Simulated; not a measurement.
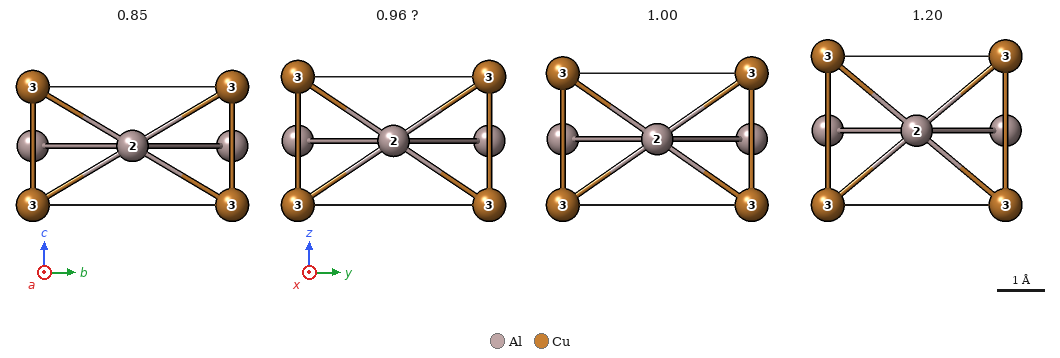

A scan of a crystal of Al₂Cu (P4/mmm): the ratio of the cell's length along z to its lengths across, counted as 1 for the reference, is changed at fixed volume (a c/a path), with the atoms kept at their fractional coordinates. x, y and z are the Cartesian axes of the input. Style: ball-and-stick. Shown: the cell of the calculation, along the a axis.

Computed with DFT r2SCAN, scalar-relativistic, plane waves, PAW. Set-up: plane-wave cutoff 500 eV; k-point mesh 14 × 14 × 18; occupations gaussian; smearing width 0.15 eV; no spin polarisation. Energies (free energies at the smearing named) are counted from the relaxed crystal.

```json
{"axial ratio over its reference value": "0.85", "energy change (meV/atom)": "87.1"}
{"axial ratio over its reference value": "0.92", "energy change (meV/atom)": "21.5"}
{"axial ratio over its reference value": "0.96", "energy change (meV/atom)": "?"}
{"axial ratio over its reference value": "1.00", "energy change (meV/atom)": "0.0"}
{"axial ratio over its reference value": "1.10", "energy change (meV/atom)": "31.4"}
{"axial ratio over its reference value": "1.20", "energy change (meV/atom)": "95.1"}
```

Q: Estimate the missing energy from the other rows, and compare with the calculation.

A: A straight line between the two neighbours gives 10.8 meV/atom. A cubic through the four nearest rows (0.85, 0.92, 1.00, 1.10) gives, with Lagrange weights, (−0.0853)(87.1) + (0.6111)(21.5) + (0.5133)(0.0) + (−0.0391)(31.4) = 4.5 meV/atom. The calculation gives 4.9 meV/atom, so the cubic is 0.4 meV/atom too low and the straight line 5.9 meV/atom too high, as the curve bends upwards here.

The whole profile:

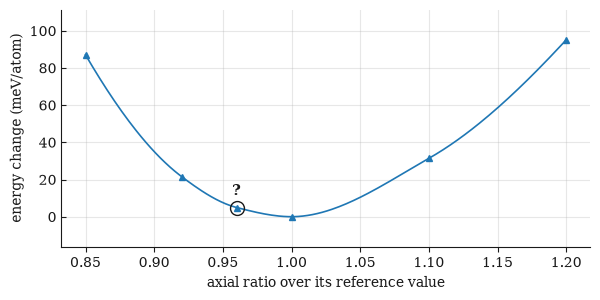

Timing: 6 of the runs behind this (r2SCAN single point; inputs of 3 atoms) took 65 to 93 s of wall time each (median 80 s), on one thread of Intel Xeon at 2.5 GHz (Skylake/Cascade Lake). Launch command: `dft run input.yaml --threads 1 --pin off --max-ram 2560MiB --backend cpu --events-out ev --progress --plain --runs-dir out`. The hosts were shared, and the program was a development build.
